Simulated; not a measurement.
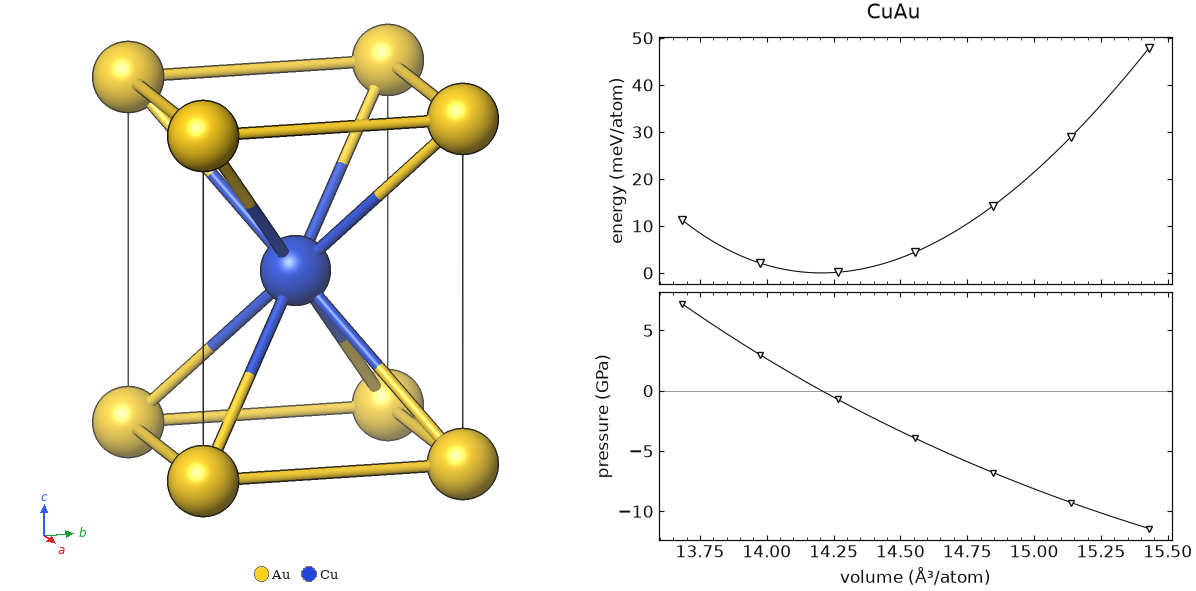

The figure shows the energy and pressure against volume for CuAu, space group P4/mmm (No. 123). The conventional cell is drawn beside the plot.

Cell as given: a = 2.811 Å, b = 2.811 Å, c = 3.685 Å, α = 90.00°, β = 90.00°, γ = 90.00°; 2 atoms.

Method: all-electron LAPW DFT, no spin polarisation; energies at scaled volumes of the given cell, shape and fractions fixed, counted from the fit's minimum, third-order Birch-Murnaghan fit. Level: PBEsol.

k mesh 9×9×7; occupations Fermi–Dirac; smearing width 0.05 eV; potentials all electron LAPW, scalar relativistic; program settings basis error eV/atom 0.001.

**How stiff is the solid, and where is its volume at rest?**

A third-order Birch–Murnaghan fit gives V0 = 14.21 Å³/atom, B0 = 174 GPa and B′ = 5.5.

**How does the pressure vary with volume?**

It falls from 7.21 GPa at volume 13.68 Å³/atom to −11.43 GPa at 15.43 Å³/atom, and changes sign near 14.21 Å³/atom.

Keep in mind: spin-orbit coupling left out, heavy elements; the atomic fractions, and in a volume scan the shape, are frozen while scaling, which makes layered, chain and framework solids too stiff.

The PBEsol equation of state behind this (2 atoms in its input) needed 2.8 min on one thread of Arm Neoverse V2. The host was shared, and the program was a development build.
